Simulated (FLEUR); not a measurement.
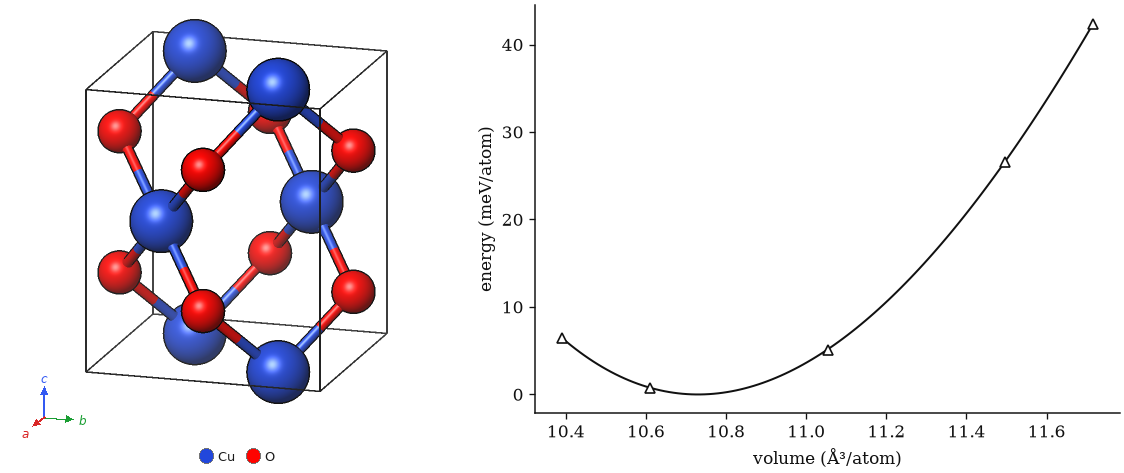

The plot gives the computed energy against volume for CuO, space group Cccm (No. 66). The conventional cell is drawn beside the plot.

Cell as given: a = 2.933 Å, b = 2.933 Å, c = 5.156 Å, α = 90.00°, β = 90.00°, γ = 94.49°; 4 atoms.

Method: all-electron LAPW DFT, no spin polarisation; energies at scaled volumes of the given cell, shape and fractions fixed, counted from the fit's minimum, third-order Birch-Murnaghan fit (FLEUR MaX-R8.1 (later development tree)). Level: r2SCAN.

k mesh 9×9×5; occupations Fermi–Dirac; smearing width 0.05 eV; potentials all electron; program settings basis FLAPW, kmax 5.21 1/bohr.

> Give the fitted equation-of-state parameters.

A third-order Birch–Murnaghan fit gives V0 = 10.73 Å³/atom, B0 = 180 GPa and B′ = 5.3.

Limits of the calculation: the atomic fractions, and in a volume scan the shape, are frozen while scaling, which makes layered, chain and framework solids too stiff.
